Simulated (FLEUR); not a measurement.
System: Bi (space group C2/m).

Method: all-electron LAPW DFT, no spin polarisation; energies at scaled volumes of the given cell, shape and fractions fixed, counted from the fit's minimum, third-order Birch-Murnaghan fit (FLEUR MaX-R8.1 (later development tree)). All runs: no spin polarisation.

```csv
setting,value
k mesh,6×6×9
occupations,Fermi–Dirac
smearing width,0.05 eV
potentials,all electron
```

Describe the result: the energy against volume, with one curve for each functional. The cases: SCAN; PBEsol.

The fitted equilibrium volumes, smallest first, are PBEsol 32.417, SCAN 32.985 Å³/atom. The fitted bulk moduli, smallest first, are SCAN 54.4, PBEsol 55.5 GPa.

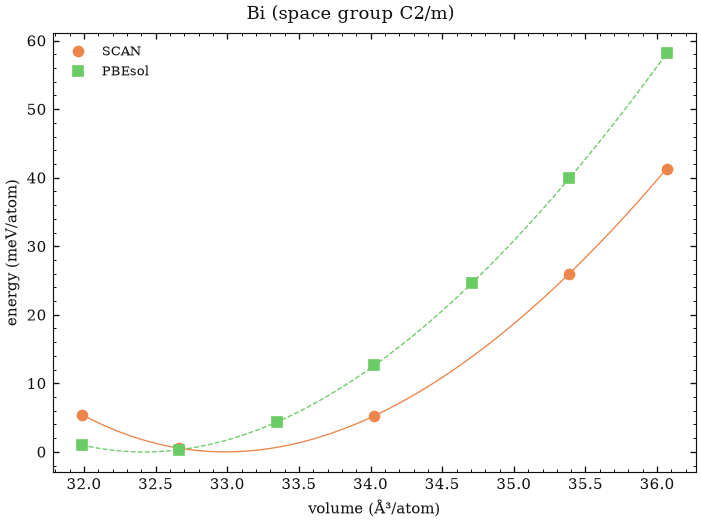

Limits of the calculation: spin-orbit coupling left out, heavy elements; the atomic fractions, and in a volume scan the shape, are frozen while scaling, which makes layered, chain and framework solids too stiff.
